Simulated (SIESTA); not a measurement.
**A series of single points on CuPt**

System: CuPt (R-3m, 2 atoms in the cell).
Method: Kohn-Sham DFT of a periodic cell, PBEsol, PseudoDojo 0.4 standard, converted to PSML, no spin polarisation (SIESTA 5.4.2).

The 7 runs differ only in the geometry, by an even scaling of the cell at fixed fractional positions. The structure derives from a Materials Project entry.

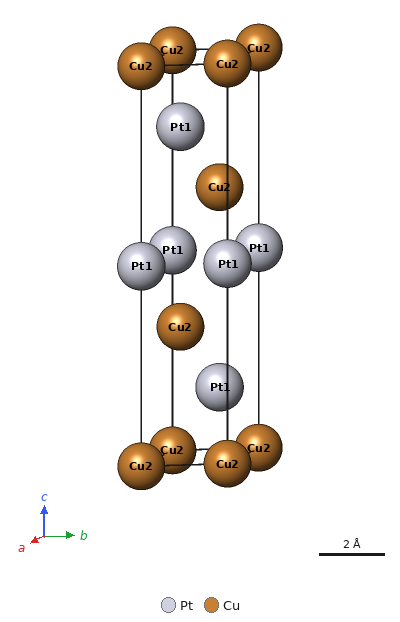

Figure 1. The structure of run 4 (spheres-only view of the cell 3 times as large as that of the calculation, set on its symmetry axes, seen slightly off an axis; atoms are numbered from 1 in the order of the input). An atom can appear more than once, as a periodic image.

## Input of run 4
```
SystemName                      CuPt
SystemLabel                     CuPt
NumberOfSpecies                 2
NumberOfAtoms                   2
%block ChemicalSpeciesLabel
  1  78 Pt
  2  29 Cu
%endblock ChemicalSpeciesLabel

LatticeConstant                 1.0 Ang
%block LatticeVectors
     1.3622969706     0.7865225227     4.2444549900
    -1.3622969706     0.7865225227     4.2444549900
     0.0000000000    -1.5730450454     4.2444549900
%endblock LatticeVectors
AtomicCoordinatesFormat         Fractional
%block AtomicCoordinatesAndAtomicSpecies
     0.5000000000     0.5000000000     0.5000000000  1  Pt
     0.0000000000     0.0000000000     0.0000000000  2  Cu
%endblock AtomicCoordinatesAndAtomicSpecies

%block kgrid.MonkhorstPack
   11   0   0  0.0
    0  11   0  0.0
    0   0  11  0.0
%endblock kgrid.MonkhorstPack
XC.Functional                   GGA
XC.Authors                      PBEsol
PAO.BasisSize                   DZP
PAO.EnergyShift                 0.003 Ry
Mesh.Cutoff                     800 Ry
OccupationFunction              FD
ElectronicTemperature           0.05 eV
MaxSCFIterations                120
SCF.MustConverge                false
SCF.Mixer.Method                Pulay
SCF.Mixer.Weight                0.25
SCF.Mixer.History               8
SCF.DM.Tolerance                5.0e-05
SCF.H.Tolerance                 1.0e-03 eV
WriteForces                     true
Charge.Mulliken                 end
%block PAO.Basis
  Pt 5
  n=5 0 2
    2.732 0.000
  n=6 0 2
    7.268 0.000
  n=5 1 2
    3.260 0.000
  n=6 1 1
    7.268
  n=5 2 2
    5.669 0.000
  Cu 5
  n=3 0 2
    2.374 0.000
  n=4 0 2
    7.224 0.000
  n=3 1 2
    2.662 0.000
  n=4 1 1
    7.224
  n=3 2 2
    4.908 0.000
%endblock PAO.Basis
```

Command:
```bash
siesta < CuPt.fdf > CuPt.out 2>&1
```

Run 5 differs from it as follows:
```diff
-     1.3622969706     0.7865225227     4.2444549900
-    -1.3622969706     0.7865225227     4.2444549900
-     0.0000000000    -1.5730450454     4.2444549900
+     1.3713190678     0.7917314329     4.2725647826
+    -1.3713190678     0.7917314329     4.2725647826
+     0.0000000000    -1.5834628659     4.2725647826
```

## Results, with one run withheld

| run | volume per atom (Å³) | free energy per atom, from the lowest run given (meV) | pressure (GPa) |
| --- | --- | --- | --- |
| 1 | 12.825 | 25.89 | 13.78 |
| 2 | 13.098 | 7.86 | 7.46 |
| 3 | 13.371 | 0.00 | 2.02 |
| 4 | 13.644 | 0.54 | −2.40 |
| 5 | 13.916 | ? | ? |
| 6 | 14.189 | 22.87 | −10.42 |
| 7 | 14.462 | 43.45 | −13.64 |

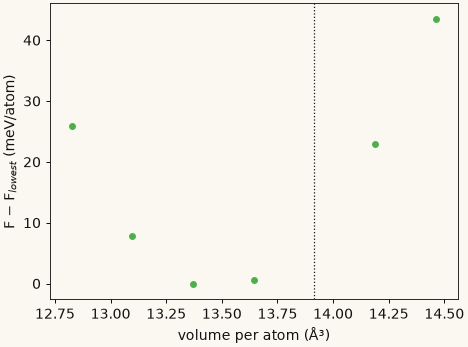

Figure 2. Free energy per atom of the runs given; the dotted line marks run 5.

Fit the runs given and predict run 5.

A cubic polynomial in V^(−2/3) (the Birch–Murnaghan form), fitted to the 6 runs given, misses them by at most 0.15 meV per atom. With x = V^(−2/3) − 0.17570 Å⁻², it reads F = −0.40909 − 1094.9 x + 7.0645e+05 x² + 2.8634e+06 x³ (meV per atom). At run 5 it gives 8.41 meV per atom, and the run itself gives 8.25. The slope of the fit gives a pressure −dF/dV of −6.71 GPa there, and the run prints −6.61 GPa. The two needn't agree exactly: the fit is approximate, and the printed stress carries an error of its own. The fit has its minimum at 13.489 Å³ per atom, where V d²F/dV² gives 234 GPa. Cell shape and fractional positions are held, so this is the stiffness under even scaling; the relaxed bulk modulus wasn't computed.

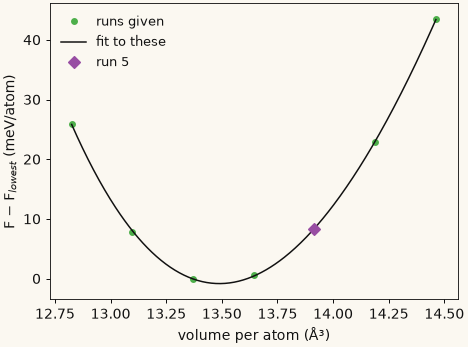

Figure 3. The fit and the withheld run.

## Some lines of the output (run 5)
```
[...]
outcell: Cell volume (Ang**3)        :     27.8328
stepf: Fermi-Dirac step function
siesta: Etot    =     -8679.461331
siesta: FreeEng =     -8679.494940
        iscf     Eharris(eV)        E_KS(eV)     FreeEng(eV)     dDmax    Ef(eV) dHmax(eV)
siesta: E_KS(eV) =            -8707.4836
siesta: E_KS - E_eggbox =     -8707.4836
siesta: Etot    =     -8707.483608
siesta: FreeEng =     -8707.492166
siesta:         Fermi =      -3.328816
siesta: Cell volume =         27.832762 Ang**3
    Orbital volume contribution        =           1.723280 eV
```

Notes: Points of doubt noted for this run: mulliken charges of long orbitals. Spin–orbit coupling is left out, which matters for Pt. With a small basis of atomic orbitals these values can differ much from converged plane-wave results.

Cost: 7 timed runs behind this (PBEsol single point; inputs of 2 atoms) took 2 to 2.7 min of wall time each (median 2.3 min), on one thread of Intel Xeon 6975P-C (Granite Rapids). The hosts were shared with other jobs.
